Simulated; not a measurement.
System: TaRu (slab).

Input file:

```
crystal:
  lattice:
    - [3.4225962763, 0.0, 0.0]
    - [0.0, 4.3223165599, 0.0]
    - [0.0, 0.0, 23.6446331197]
  atoms:
    - { symbol: Ta, position: [0.5, 0.0, 0.317196717] }
    - { symbol: Ru, position: [0.0, 0.5, 0.317196717] }
    - { symbol: Ta, position: [0.5, 0.5, 0.4085983585] }
    - { symbol: Ru, position: [0.0, 0.0, 0.4085983585] }
    - { symbol: Ta, position: [0.5, 0.0, 0.5] }
    - { symbol: Ru, position: [0.0, 0.5, 0.5] }
    - { symbol: Ta, position: [0.5, 0.5, 0.5914016415] }
    - { symbol: Ru, position: [0.0, 0.0, 0.5914016415] }
    - { symbol: Ta, position: [0.5, 0.0, 0.682803283] }
    - { symbol: Ru, position: [0.0, 0.5, 0.682803283] }
basis:
  ecutwfc: 420
kpoints:
  mp_grid: { grid: [10, 8, 1] }
hamiltonian:
  xc: pbe
scf:
  occupations: { method: gaussian, width: 0.1 }
output:
  forces: true
  eigenvalues: true
  write_density: true
  write_potential: true
  elf: true
  volumetric_format: npy
efield:
  axis: 3
  dipole_correction: true
  ramp_width: 0.04
```

Launched as:

```sh
dft run input.yaml --threads 4 --pin off --max-ram 9216MiB --backend cpu --events-out ev --progress --plain --runs-dir out
```

Not relaxed (largest force component 1.1 eV/Å); computed without spin polarisation.

All numbers below come from an electronic-structure code, DFT PBE, scalar-relativistic, plane waves, PAW.

**What can the converged valence pseudo-density and electron localisation function tell about the bonding?**

Ta–Ru (2.76 Å): the density is about 0.36 e/Å³ at the midpoint; the ELF is about 0.30 at the midpoint.

**Metal or insulator at this level of theory?**

It has no gap at the Fermi level in this calculation.

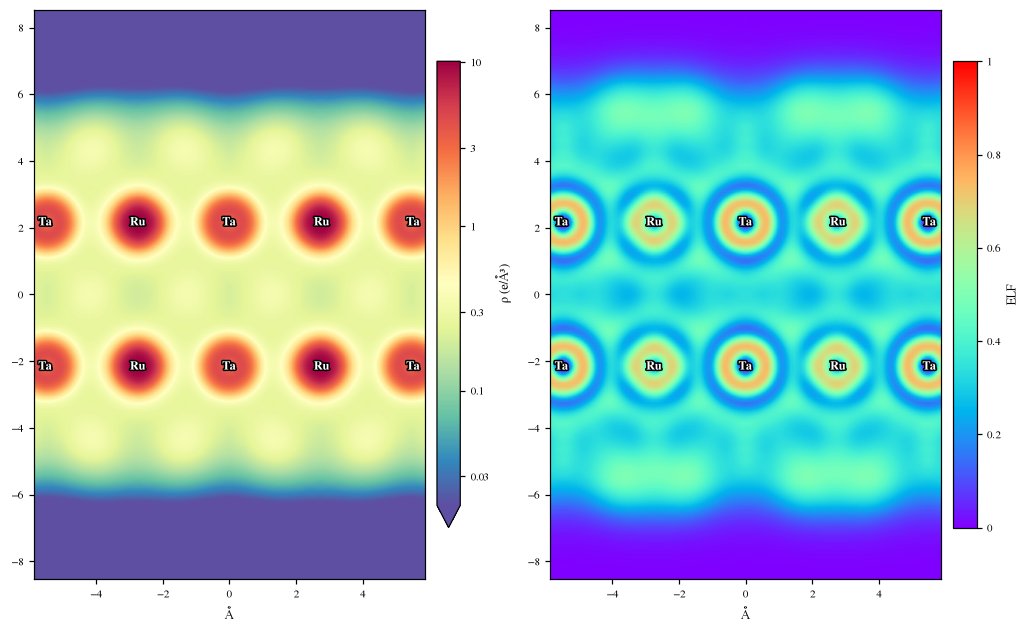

Computed valence pseudo-density and electron localisation function on the (110) plane of the calculation cell, a cut from vacuum to vacuum, in this order. 

The density is the valence pseudo-density of a PAW calculation; it isn't the true density close to the nuclei.

Cost: the PBE single point behind this (10 atoms in its input) took 20 s of wall time on 4 threads of Intel Xeon at 2.6 GHz (Ice Lake), with a peak memory of 1.4 GiB. The host was shared, so the time is rough. The program was a development build.
